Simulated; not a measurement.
**AgSbO₃: density, localisation and related maps**

Input file:

```
crystal:
  lattice:
    - [2.6711069402, 1.542164311, 5.5687972958]
    - [-2.6711069402, 1.542164311, 5.5687972958]
    - [0.0, -3.0843286219, 5.5687972958]
  atoms:
    - { symbol: Ag, position: [0.6387747, 0.6387747, 0.6387747] }
    - { symbol: Ag, position: [0.3612253, 0.3612253, 0.3612253] }
    - { symbol: Sb, position: [0.83714144, 0.83714144, 0.83714144] }
    - { symbol: Sb, position: [0.16285856, 0.16285856, 0.16285856] }
    - { symbol: O, position: [0.18504996, 0.95583413, 0.56017182] }
    - { symbol: O, position: [0.43982818, 0.81495004, 0.04416587] }
    - { symbol: O, position: [0.04416587, 0.43982818, 0.81495004] }
    - { symbol: O, position: [0.95583413, 0.56017182, 0.18504996] }
    - { symbol: O, position: [0.56017182, 0.18504996, 0.95583413] }
    - { symbol: O, position: [0.81495004, 0.04416587, 0.43982818] }
basis:
  ecutwfc: 420
kpoints:
  mp_grid: { grid: [12, 12, 12] }
hamiltonian:
  xc: pbe
scf:
  occupations: { method: gaussian, width: 0.01 }
output:
  forces: true
  stress: true
  eigenvalues: true
  write_density: true
  write_potential: true
  elf: true
  volumetric_format: npy
relax:
  adjacent_minimum: "off"
  f_tol: 0.005
  max_steps: 80
  cell: { stress_tol: 0.05 }
```

Run with:

```sh
dft run input.yaml --threads 2 --pin off --max-ram 5120MiB --backend cpu --events-out ev --progress --plain --runs-dir out
```

Below, planes, directions and counts refer to the conventional cell (a = 5.42 Å, b = 5.42 Å, c = 17.01 Å, α = 90.00°, β = 90.00°, γ = 120.00°).

The fields are those of the relaxed geometry.

Space group R-3; a structure from a database of computed crystals, not necessarily the ambient phase.

Theory: DFT PBE, scalar-relativistic, plane waves, PAW.

The density is the valence pseudo-density of a PAW calculation; it isn't the true density close to the nuclei.

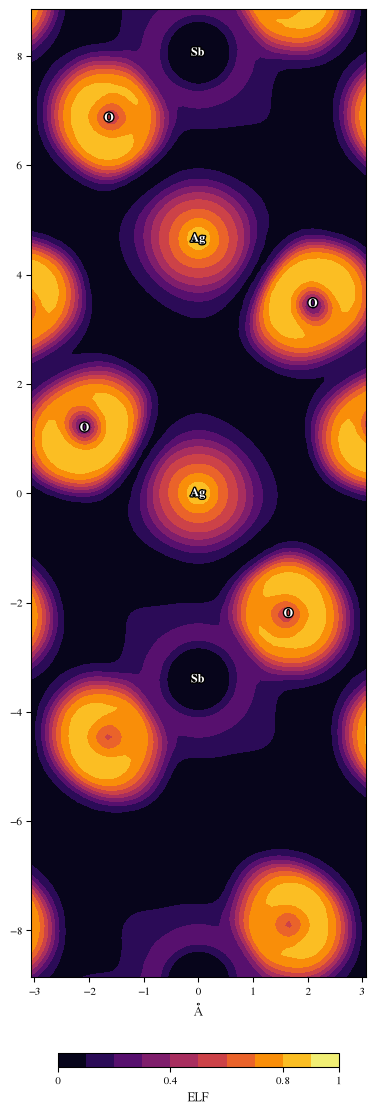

Figure 1. ELF on the (100) plane of the conventional cell.

Q: Read the bonding off the picture.

A: Atoms in the plane: Ag, Sb and O. Atoms just off the plane (O, 0.3 Å away) can leave unmarked features too. Sb–O (2.04 Å): the ELF peaks at about 0.80 in the valence shell of O, 0.6 Å from its nucleus, and is about 0.30 at the midpoint. Ag–O (2.40 Å): the ELF is about 0.10 at the midpoint; no shared electron pair shows on this line. The features right at Ag lie inside the PAW spheres, where the map follows smoothed inner orbitals and isn't to be read closely.

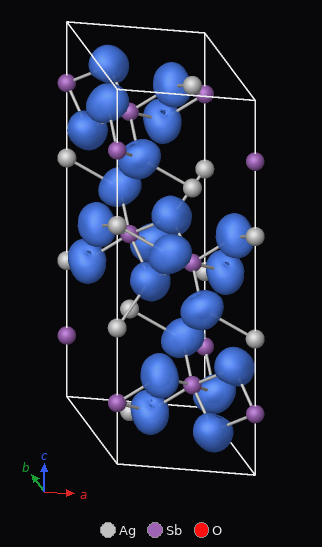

Figure 2. Isosurface of the electron localisation function at 0.75 (blue), seen at an oblique angle. Only the valence region is drawn (cores and ρ < 0.01 e/Å³ removed). Sticks mark near contacts.

Q: What do the ELF domains correspond to?

A: The ELF exceeds this value in 18 regions wrapped around O (the valence shell of each), counted in one cell of 30 atoms. Regions shared between cells count once.


Sb–O (2.02 Å): the ELF peaks at about 0.80 in the valence shell of O, 0.6 Å from its nucleus, and is about 0.35 at the midpoint.

The PBE cell relaxation behind this (10 atoms in its input) took 17 min of wall time on 2 threads of Arm Neoverse V1, with a peak memory of 1.8 GiB. The host was shared, and the program was a development build.
